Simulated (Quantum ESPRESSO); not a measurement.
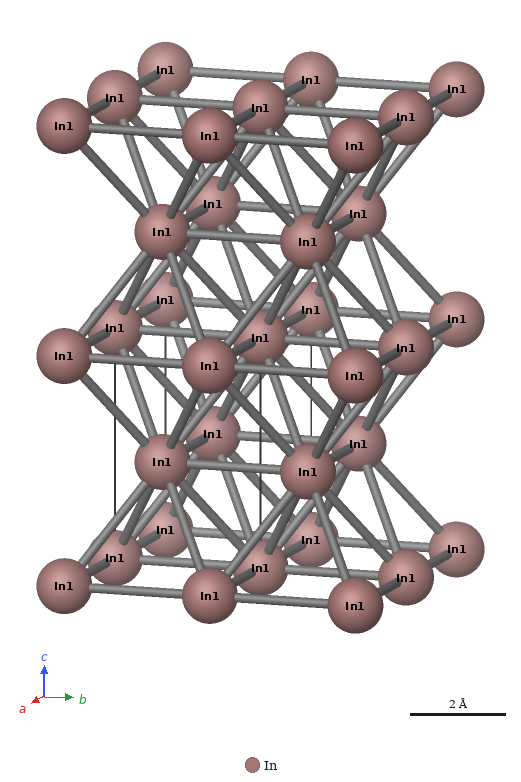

*The input geometry (ball-and-stick view of the cell 2 times as large as that of the calculation, set on its symmetry axes, repeated 2 × 2 × 2, seen slightly off an axis; atoms are numbered from 1 in the order of the input). An atom can appear more than once, as a periodic image.*

## Density-of-states run of In

In (1 atom in the cell), computed with Kohn-Sham DFT of a periodic cell, PBEsol, spin-orbit coupling, PseudoDojo 0.4 FR PBEsol standard (Quantum ESPRESSO 7.5).

The structure derives from an entry of the Crystallography Open Database. The run did not end well.

## Input
```
&CONTROL
  calculation = 'scf'
  prefix = 'pwscf'
  outdir = './tmp'
  pseudo_dir = './pseudo'
  tprnfor = .true.
  tstress = .true.
  disk_io = 'low'
/
&SYSTEM
  space_group = 139
  A = 3.25094
  C = 4.9474
  nat = 1
  ntyp = 1
  ecutwfc = 70
  nbnd = 24
  occupations = 'smearing'
  smearing = 'mv'
  degauss = 0.00734986
  noncolin = .true.
  lspinorb = .true.
  nosym = .true.
/
&ELECTRONS
  conv_thr = 2d-10
  electron_maxstep = 120
  mixing_beta = 0.5
  diagonalization = 'rmm-davidson'
/
ATOMIC_SPECIES
In   114.8180 In.upf
ATOMIC_POSITIONS crystal_sg
In     0.0000000000    0.0000000000    0.0000000000
K_POINTS automatic
11 11 11 0 0 0
```

## File nscf.in
```
&CONTROL
  calculation = 'nscf'
  prefix = 'pwscf'
  outdir = './tmp'
  pseudo_dir = './pseudo'
  disk_io = 'low'
/
&SYSTEM
  space_group = 139
  A = 3.25094
  C = 4.9474
  nat = 1
  ntyp = 1
  ecutwfc = 70
  nbnd = 24
  occupations = 'tetrahedra_opt'
  noncolin = .true.
  lspinorb = .true.
  nosym = .true.
/
&ELECTRONS
  conv_thr = 1d-08
  electron_maxstep = 120
  mixing_beta = 0.5
  diagonalization = 'rmm-davidson'
/
ATOMIC_SPECIES
In   114.8180 In.upf
ATOMIC_POSITIONS crystal_sg
In     0.0000000000    0.0000000000    0.0000000000
K_POINTS automatic
17 17 17 0 0 0
```

Machine: 1 thread of Intel Xeon @ 2.80GHz (Skylake/Cascade Lake), 24 GiB of memory available, shared host.

Launched with:
```bash
OMP_NUM_THREADS=1 pw.x -in pw.in > pw.out
OMP_NUM_THREADS=1 pw.x -in nscf.in > nscf.out
```

## What the program printed
```
This program is part of the open-source Quantum ESPRESSO suite
     for quantum simulation of materials; please cite
         "P. Giannozzi et al., J. Phys.:Condens. Matter 21 395502 (2009);
         "P. Giannozzi et al., J. Phys.:Condens. Matter 29 465901 (2017);
         "P. Giannozzi et al., J. Chem. Phys. 152 154105 (2020);
          URL
     in publications or presentations arising from this work. More details at

     G-vector sticks info
     --------------------
     sticks:   dense  smooth     PW     G-vecs:    dense   smooth      PW
     Sum         761     761    257                13917    13917    2807

     Using Slab Decomposition

     bravais-lattice index     =            7
     lattice parameter (alat)  =       6.1434  a.u.
     unit-cell volume          =     176.4256 (a.u.)^3
     number of atoms/cell      =            1
     number of atomic types    =            1
     number of electrons       =        13.00
     number of Kohn-Sham states=           24
     kinetic-energy cutoff     =      70.0000  Ry
     charge density cutoff     =     280.0000  Ry
     scf convergence threshold =      2.0E-10
     mixing beta               =       0.5000
     number of iterations used =            8  plain     mixing
     Exchange-correlation= PBESOL
                           (   1   4  10   8   0   0   0)
     Non magnetic calculation with spin-orbit

     celldm(1)=   6.143386  celldm(2)=   0.000000  celldm(3)=   1.521837
     celldm(4)=   0.000000  celldm(5)=   0.000000  celldm(6)=   0.000000

     crystal axes: (cart. coord. in units of alat)
               a(1) = (   0.500000  -0.500000   0.760918 )
               a(2) = (   0.500000   0.500000   0.760918 )
               a(3) = (  -0.500000  -0.500000   0.760918 )

     reciprocal axes: (cart. coord. in units 2 pi/alat)
               b(1) = (  1.000000 -1.000000  0.000000 )
               b(2) = (  0.000000  1.000000  0.657101 )
               b(3) = ( -1.000000  0.000000  0.657101 )

     PseudoPot. # 1 for In read from file:
     In.upf
     Pseudo is Norm-conserving + core correction, Zval = 13.0
     Generated using ONCVPSP code by D. R. Hamann
     Using radial grid of 1986 points, 10 beta functions with:
                l(1) =   0
                l(2) =   0
                l(3) =   1
                l(4) =   1
                l(5) =   1
                l(6) =   1
                l(7) =   2
                l(8) =   2
                l(9) =   2
               l(10) =   2

     atomic species   valence    mass     pseudopotential
     In               13.00   114.81800     In( 1.00)

     No symmetry found

   Cartesian axes

     site n.     atom                  positions (alat units)
         1        In     tau(   1) = (   0.0000000   0.0000000   0.0000000  )

     number of k points=   666  Marzari-Vanderbilt smearing, width (Ry)=  0.0073

     Number of k-points >= 100: set verbosity='high' to print them.

     Dense  grid:    13917 G-vectors     FFT dimensions: (  36,  36,  36)

     Initial potential from superposition of free atoms

     starting charge      12.9964, renormalised to      13.0000
     Starting wfcs are   18 randomized atomic wfcs +    6 random wfcs

     Self-consistent Calculation

     iteration #  1     ecut=    70.00 Ry     beta= 0.50
     Davidson diagonalization with overlap
     ethr =  1.00E-02,  avg # of iterations =  4.4

     Threshold (ethr) on eigenvalues was too large:
     Diagonalizing with lowered threshold

     Davidson diagonalization with overlap
     ethr =  4.99E-05,  avg # of iterations =  6.1

     total energy              =    -132.53194563 Ry
     estimated scf accuracy    <       0.00677492 Ry

     iteration #  2     ecut=    70.00 Ry     beta= 0.50
     Davidson diagonalization with overlap
     ethr =  5.21E-05,  avg # of iterations =  2.0

     total energy              =    -132.53290498 Ry
     estimated scf accuracy    <       0.00046215 Ry

     iteration #  3     ecut=    70.00 Ry     beta= 0.50
     RMM-DIIS diagonalization
     ethr =  3.56E-06,  avg # of iterations =  2.7

     total energy              =    -132.53293221 Ry
     estimated scf accuracy    <       0.00006764 Ry

     iteration #  4     ecut=    70.00 Ry     beta= 0.50
     RMM-DIIS diagonalization
     ethr =  5.20E-07,  avg # of iterations =  2.7

     total energy              =    -132.53294025 Ry
     estimated scf accuracy    <       0.00000037 Ry

     iteration #  5     ecut=    70.00 Ry     beta= 0.50
     Davidson diagonalization with overlap
     c_bands:  1 eigenvalues not converged
     c_bands:  2 eigenvalues not converged
     c_bands:  1 eigenvalues not converged
     c_bands:  2 eigenvalues not converged
     ethr =  2.84E-09,  avg # of iterations =  6.0

     total energy              =    -132.53294301 Ry
     estimated scf accuracy    <       0.00000009 Ry

     iteration #  6     ecut=    70.00 Ry     beta= 0.50
     RMM-DIIS diagonalization
     ethr =  6.94E-10,  avg # of iterations =  3.2

     total energy              =    -132.53294296 Ry
     estimated scf accuracy    <       0.00000020 Ry

     iteration #  7     ecut=    70.00 Ry     beta= 0.50
     RMM-DIIS diagonalization
     ethr =  6.94E-10,  avg # of iterations =  2.6

     total energy              =    -132.53294297 Ry
     estimated scf accuracy    <          2.2E-09 Ry

     iteration #  8     ecut=    70.00 Ry     beta= 0.50
     RMM-DIIS diagonalization
     ethr =  1.73E-11,  avg # of iterations =  4.0

     total energy              =    -132.53294298 Ry
     estimated scf accuracy    <          9.3E-10 Ry

     iteration #  9     ecut=    70.00 Ry     beta= 0.50
     RMM-DIIS diagonalization
     ethr =  7.18E-12,  avg # of iterations =  2.5

     total energy              =    -132.53294298 Ry
     estimated scf accuracy    <          2.5E-10 Ry

     iteration # 10     ecut=    70.00 Ry     beta= 0.50
     Davidson diagonalization with overlap
     c_bands:  1 eigenvalues not converged
     ethr =  1.93E-12,  avg # of iterations =  2.4

     End of self-consistent calculation

     Number of k-points >= 100: set verbosity='high' to print the bands.

     the Fermi energy is    10.4132 ev

!    total energy              =    -132.53294298 Ry
     estimated scf accuracy    <          4.8E-12 Ry
     smearing contrib. (-TS)   =       0.00001130 Ry
     internal energy E=F+TS    =    -132.53295428 Ry

     The total energy is F=E-TS. E is the sum of the following terms:
     one-electron contribution =     -33.29567685 Ry
     hartree contribution      =      27.38978612 Ry
     xc contribution           =     -39.60708328 Ry
     ewald contribution        =     -87.01998026 Ry

     convergence has been achieved in  10 iterations

     Forces acting on atoms (cartesian axes, Ry/au):

     atom    1 type  1   force =     0.00000000    0.00000000    0.00000000

     Total force =     0.000000     Total SCF correction =     0.000000

     Computing stress (Cartesian axis) and pressure

          total   stress  (Ry/bohr**3)                   (kbar)     P=       -9.09
  -0.00005956  -0.00000000   0.00000000           -8.76       -0.00        0.00
  -0.00000000  -0.00005956   0.00000000           -0.00       -8.76        0.00
   0.00000000   0.00000000  -0.00006625            0.00        0.00       -9.75

=------------------------------------------------------------------------------=
   JOB DONE.
=------------------------------------------------------------------------------=
```

## File nscf.out
```
This program is part of the open-source Quantum ESPRESSO suite
     for quantum simulation of materials; please cite
         "P. Giannozzi et al., J. Phys.:Condens. Matter 21 395502 (2009);
         "P. Giannozzi et al., J. Phys.:Condens. Matter 29 465901 (2017);
         "P. Giannozzi et al., J. Chem. Phys. 152 154105 (2020);
          URL
     in publications or presentations arising from this work. More details at

     Atomic positions and unit cell read from directory:
     ./tmp/pwscf.save/

     [opt_tetra]  Optimized tetrahedron method is used.

     G-vector sticks info
     --------------------
     sticks:   dense  smooth     PW     G-vecs:    dense   smooth      PW
     Sum         761     761    257                13917    13917    2831

     Using Slab Decomposition

     bravais-lattice index     =            7
     lattice parameter (alat)  =       6.1434  a.u.
     unit-cell volume          =     176.4256 (a.u.)^3
     number of atoms/cell      =            1
     number of atomic types    =            1
     number of electrons       =        13.00
     number of Kohn-Sham states=           24
     kinetic-energy cutoff     =      70.0000  Ry
     charge density cutoff     =     280.0000  Ry
     Exchange-correlation= PBESOL
                           (   1   4  10   8   0   0   0)
     Non magnetic calculation with spin-orbit

     celldm(1)=   6.143386  celldm(2)=   0.000000  celldm(3)=   1.521837
     celldm(4)=   0.000000  celldm(5)=   0.000000  celldm(6)=   0.000000

     crystal axes: (cart. coord. in units of alat)
               a(1) = (   0.500000  -0.500000   0.760918 )
               a(2) = (   0.500000   0.500000   0.760918 )
               a(3) = (  -0.500000  -0.500000   0.760918 )

     reciprocal axes: (cart. coord. in units 2 pi/alat)
               b(1) = (  1.000000 -1.000000 -0.000000 )
               b(2) = (  0.000000  1.000000  0.657101 )
               b(3) = ( -1.000000  0.000000  0.657101 )

     PseudoPot. # 1 for In read from file:
     In.upf
     Pseudo is Norm-conserving + core correction, Zval = 13.0
     Generated using ONCVPSP code by D. R. Hamann
     Using radial grid of 1986 points, 10 beta functions with:
                l(1) =   0
                l(2) =   0
                l(3) =   1
                l(4) =   1
                l(5) =   1
                l(6) =   1
                l(7) =   2
                l(8) =   2
                l(9) =   2
               l(10) =   2

     atomic species   valence    mass     pseudopotential
     In               13.00   114.81800     In( 1.00)

     No symmetry found

   Cartesian axes

     site n.     atom                  positions (alat units)
         1        In     tau(   1) = (   0.0000000   0.0000000   0.0000000  )

     number of k points=  2457 (tetrahedron method)

     Number of k-points >= 100: set verbosity='high' to print them.

     Dense  grid:    13917 G-vectors     FFT dimensions: (  36,  36,  36)

     The potential is recalculated from file :
     ./tmp/pwscf.save/charge-density

     Starting wfcs are   18 randomized atomic wfcs +    6 random wfcs

     Band Structure Calculation
     RMM-DIIS diagonalization
     c_bands:  1 eigenvalues not converged
     c_bands:  1 eigenvalues not converged
     c_bands:  2 eigenvalues not converged
     c_bands:  2 eigenvalues not converged
     c_bands:  2 eigenvalues not converged
```

## What the run reported

| quantity | value |
| --- | --- |
| outcome | stopped at the time limit |
| space group (tolerance 0.01 Å) | I4/mmm (139) |
| electrons treated | 13 |
| free energy | −1803.2026 eV |
| Fermi energy | 10.413 eV |
| gap on the k-point mesh | none (metallic) |
| pressure | −0.91 GPa |
| largest force (length of the vector) | under 0.001 eV/Å |
| wall time | 37 min |
| peak memory | 2.2 GiB |

## What went wrong

Settings noted for this run: nosym set to true; diagonalization set to rmm-davidson. The run was cut off by its time limit, so the output is incomplete. Notes on the run: eigenvalues not converged.
